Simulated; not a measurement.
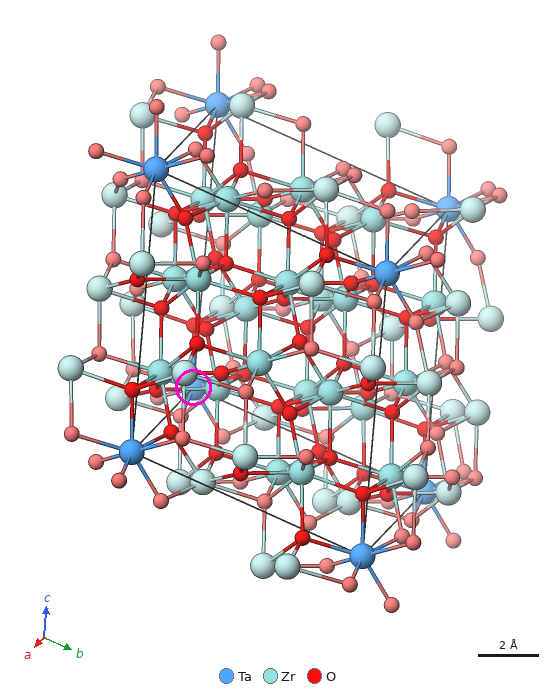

Drawn in the ball-and-stick manner and seen slightly off an axis. The lines enclose the cell (the run's own, in a reduced setting); boundary atoms appear with their images. Every bond is drawn to its end, so some atoms lie outside the box, in fainter colours.

Edges and angles: a = 8.548 Å, b = 8.548 Å, c = 9.512 Å, α = 108.19°, β = 110.81°, γ = 104.91°.

The composition is Zr$_{15}$TaO$_{32}$.

**Give the coordination environment of Zr.**

Each Zr has seven O at about 2.0 to 2.3 Å. Some metal-metal contacts may not be counted.

**How far does the bonding extend?**

The bonds build a three-dimensional framework.

Starting structure: a measured structure from the Crystallography Open Database, repeated into a supercell with a point defect put in. The atoms were relaxed in a fixed cell with DFT, PBE, plane-wave PAW, scalar-relativistic, frozen cores.

At this level of theory the cell isn't at rest (compressed, at 5 GPa), so its distances can differ from those at equilibrium, the more so the softer the solid.

The run behind this (48 atoms in its input) needed 2.1 min of wall time on 4 threads of AMD EPYC 9R45 (Zen 5), with a peak memory of 4.5 GiB. Command: `dft run input.yaml --threads 4 --pin off --max-ram 8192MiB --backend cpu --events-out ev --progress --plain --runs-dir out`. The host was shared with other jobs. The program was a development build.
